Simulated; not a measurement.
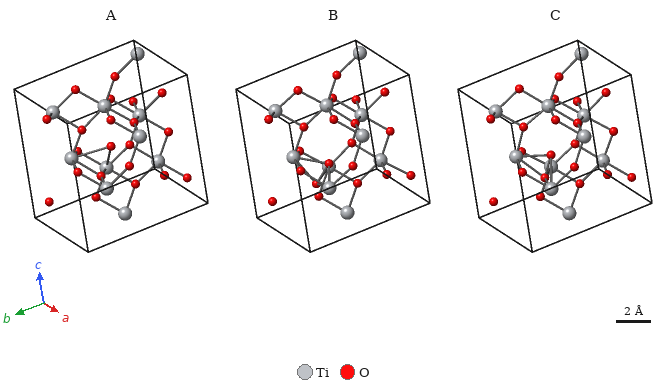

3 geometries from one relaxation of a defect cell of composition Ti$_{10}$O$_{21}$, in shuffled order. Style: ball-and-stick. Shown: the cell of the calculation (origin shifted), from a free direction.

These are results of DFT PBE, scalar-relativistic, plane waves, PAW, not measurements. Set-up: plane-wave cutoff 420 eV; k-point mesh 2 × 2 × 2; occupations gaussian; smearing width 0.02 eV; mesh shifted by (0.5, 0.5, 0.5); no spin polarisation; atoms relaxed in a fixed cell; force threshold 0.03 eV/Å; at most 40 steps.

Question: Order the frames from highest to lowest energy.

Answer: A, C, B. They are steps 0, 3, 9, at +4.144 eV per cell of the calculation, +0.666 eV per cell of the calculation relative to the last. The atom that moves furthest is an O atom (1.06 Å along [0 1 −2]). By element the largest moves are O 1.06 Å, Ti 0.09 Å. The cell doesn't change. Some distances before and after: O–Ti 2.883 → 2.149 Å, O–O 1.877 → 1.455 Å, O–Ti 2.532 → 2.135 Å, O–Ti 2.440 → 2.149 Å. New near contacts form: O–Ti (2.88 → 2.15 Å). Among the angles between lasting bonds that change: Ti–O–Ti 158.6° → 133.2°, O–Ti–O 93.7° → 115.8°, Ti–O–Ti 76.5° → 94.7°. Over 9 geometry steps the energy falls by 4.144 eV per cell of the calculation. The largest force component goes from 3.8 to 0.0094 eV/Å.

Limits of the set-up: the periodic images lie only 7.7 Å apart, so the values are limited by the cell's size.

Run time: the PBE relaxation behind this (31 atoms in its input) needed 77 s on 8 threads of Arm Neoverse V2, with a peak memory of 1.3 GiB. Command: `dft run input.yaml --threads 8 --pin off --max-ram 16384MiB --backend cpu --events-out ev --progress --plain --runs-dir out`. The host was shared, so the time is rough. The program was a development build.
